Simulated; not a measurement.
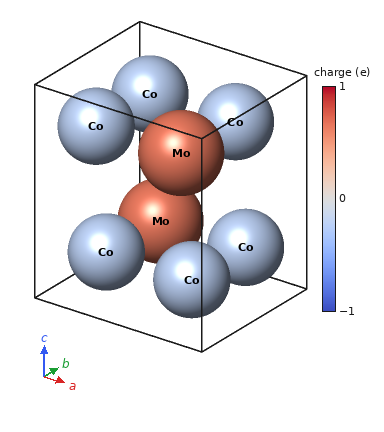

We look at a spheres-only model of the crystal slightly off an axis. The parallelepiped is the simulation cell. The atoms of this Co₃Mo cell are coloured by their Bader charge.

The calculation used an electronic-structure code, DFT, PAW plane waves, PBE, with E_cut = 420 eV, k-points on an 8×8×8 grid, Fermi-Dirac smearing of 0.1 eV, no spin polarisation (a spin-restricted run, not always the ground state). The pressure of the cell is -10 GPa.

Q: Interpret the colouring.

A: Most positive: Mo; most negative: Co. Charges: about Co -0.2 e; Mo +0.6 e.

The geometry is that of a structure as deposited in the Crystallography Open Database, scaled to 102.7 % of the listed volume, without relaxation. It was run through an electronic-structure code as a DFT input.

At this level of theory the cell isn't at rest (stretched, at -10 GPa), so its distances can differ from those at equilibrium, the more so the softer the solid.

Time and hardware: the run behind this (8 atoms in its input) needed 70 s of wall time on one thread (processor not recorded). The program was a development build.
